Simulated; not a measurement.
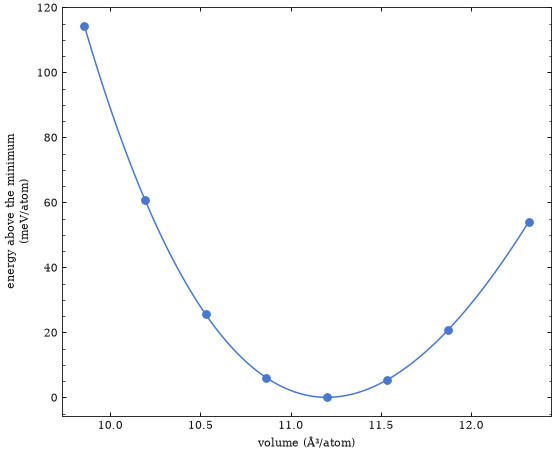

The figure shows the energy above the minimum against volume.

Method: third-order Birch-Murnaghan fit to density functional energies at scaled volumes of the given relaxed cell, shape and atoms relaxed at each volume (as far as symmetry leaves them free); energies count from the fitted minimum; plane waves with PAW datasets, Γ-centred k mesh. Level: PBE, no spin polarisation.

Q: For which of these solids was it computed?
A. In₃SbTe₂, P-3m1 (No. 164)
B. TiPd, Pm-3m (No. 221)
C. AlGaN₂, P-4m2 (No. 115)

A: C, AlGaN₂: energy above the minimum from 0.0 meV/atom to 114.4 meV/atom, V0 11.2 Å³/atom, B0 182 GPa. The others give: In₃SbTe₂, energy above the minimum from 0.0 meV/atom to 74.3 meV/atom, V0 30.2 Å³/atom, B0 42.8 GPa; TiPd, energy above the minimum from 0.0 meV/atom to 137.0 meV/atom, V0 16.01 Å³/atom, B0 151 GPa.

Time and hardware: 24 of the runs behind this (inputs of 2 to 6 atoms) took 3.5 s to 2 min of wall time each (median 13 s), on one thread of Arm Neoverse V1 or Arm Neoverse V2. The hosts were shared with other jobs. The program was a development build.
